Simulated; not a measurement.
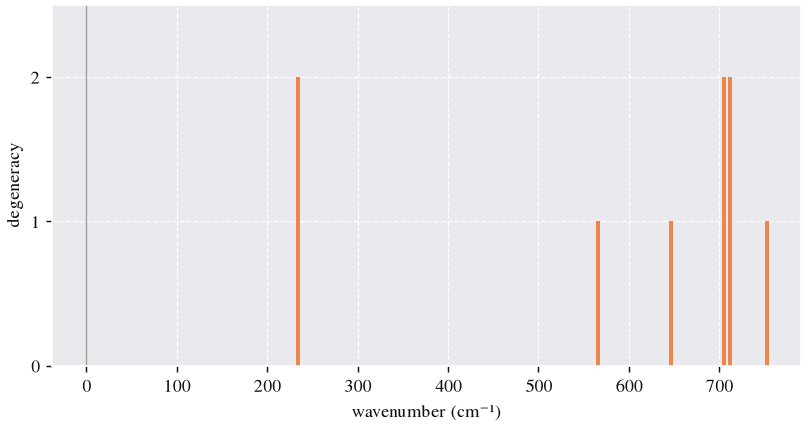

The plot gives the computed zone-centre optical phonon frequencies (the three acoustic modes are left out) for AlN, space group P6_3mc (No. 186).

Starting cell:
```yaml
crystal:
  lattice:
    - [3.06649, 0.00000, 0.00000]
    - [-1.53324, 2.65565, 0.00000]
    - [0.00000, 0.00000, 4.88820]
  atoms:
    - { symbol: Al, position: [0.33333, 0.66667, 0.00092] }
    - { symbol: Al, position: [0.66667, 0.33333, 0.50092] }
    - { symbol: N, position: [0.33333, 0.66667, 0.38408] }
    - { symbol: N, position: [0.66667, 0.33333, 0.88408] }
```

Computed with an electronic-structure code: harmonic phonon frequencies at the zone centre with atoms at rest in the given cell, without the long-range term of polar modes, the three translations left out, imaginary frequencies are negative; plane waves with PAW datasets, Γ-centred k mesh. Level: PBEsol, no spin polarisation.

wave cutoff 420 eV; k mesh 12×12×6; occupations fixed; pressure 11 GPa; phonon method linear response.

Are there unstable modes?

Answer. No frequency is imaginary, so the structure is stable to these displacements (zone-boundary modes weren't tested here).

What is the highest frequency?

Answer. The highest mode lies at 753.0 cm⁻¹ (without the field of polar modes).

List the optical modes with their degeneracies.

Answer. 234.5 (×2), 565.3, 646.7, 705.7 (×2), 712.1 (×2), 753.0 cm⁻¹.

The PBEsol phonon run behind this took 66 s of wall time on one thread of Intel Xeon 6975P-C (Granite Rapids), with a peak memory of 0.79 GiB. The command was `dft run input.yaml --threads 1 --pin off --max-ram 3072MiB --backend cpu --events-out ev --progress --plain --runs-dir out`. The host was shared, and the program was a development build.
